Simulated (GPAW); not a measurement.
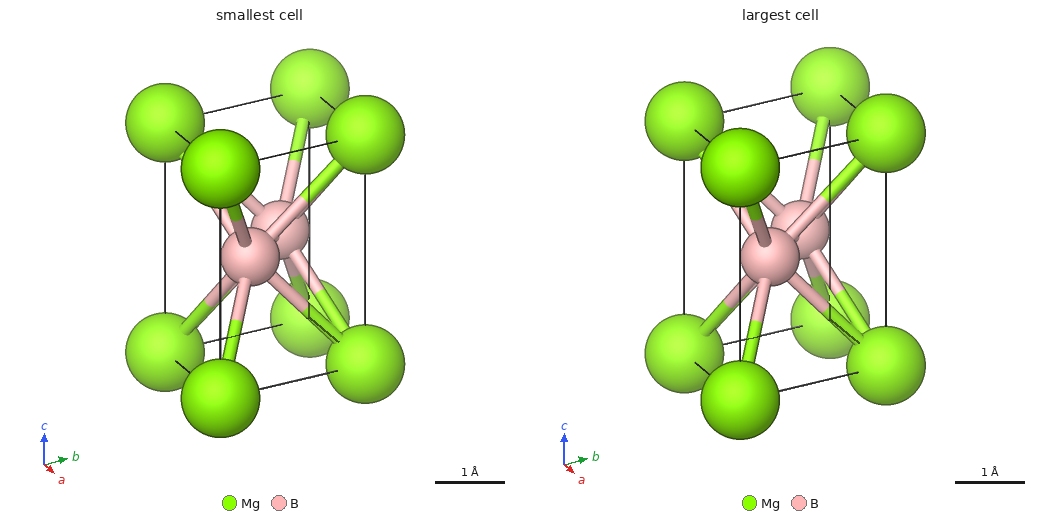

MgB₂, AlB₂ type, space group P6/mmm (No. 191), relaxed (cell and atoms, zero pressure) with five choices of dispersion term on top of PBEsol; the smallest and the largest of the relaxed conventional cells are drawn to one scale (sticks follow a distance rule). The start was a structure as deposited in the Crystallography Open Database.

Alike in all runs: GPAW 26.7.0; functional PBEsol; potentials PAW data sets generated in the run's folder for this functional; cutoff 800 eV; k mesh 7 × 7 × 6 on the run's cell of 3 atoms; occupations fermi-dirac, width 0.05 eV; no spin polarisation; no spin-orbit coupling. All runs are metallic.

| level | volume (Å³/atom) | a (Å) | c (Å) |
| --- | --- | --- | --- |
| D4 | 9.34 | 3.049 | 3.478 |
| D3 | 9.29 | 3.043 | 3.475 |
| none | 9.48 | 3.059 | 3.510 |
| D3(BJ)-ATM | ? | ? | ? |
| D3(BJ) | 9.23 | 3.038 | 3.464 |

**Fill in the row of D3(BJ)-ATM.**

Volume 9.28 Å³/atom; a 3.043 Å; c 3.473 Å. That is between D3(BJ) and D3 in volume.

**Order the levels by the relaxed volume, smallest first.**

D3(BJ) (9.23 Å³/atom), D3(BJ)-ATM (9.28 Å³/atom), D3 (9.29 Å³/atom), D4 (9.34 Å³/atom), none (9.48 Å³/atom). Rows within a few tenths of a per cent can't be told apart.

Caveat: the grids may change between steps; pairwise dispersion terms can overbind metals strongly.

Cost: 5 timed runs behind this (inputs of 3 atoms) took 21 to 76 s of wall time each (median 39 s), on one thread of Intel Xeon 6975P-C (Granite Rapids). Of these: PBEsol cell relaxation, 21 s; PBEsol+D3(BJ) cell relaxation, 39 s; PBEsol+D3 cell relaxation, 39 s; PBEsol+D4 cell relaxation, 76 s. Each time covers all that its run computed. The hosts were shared with other jobs, which can slow a run.
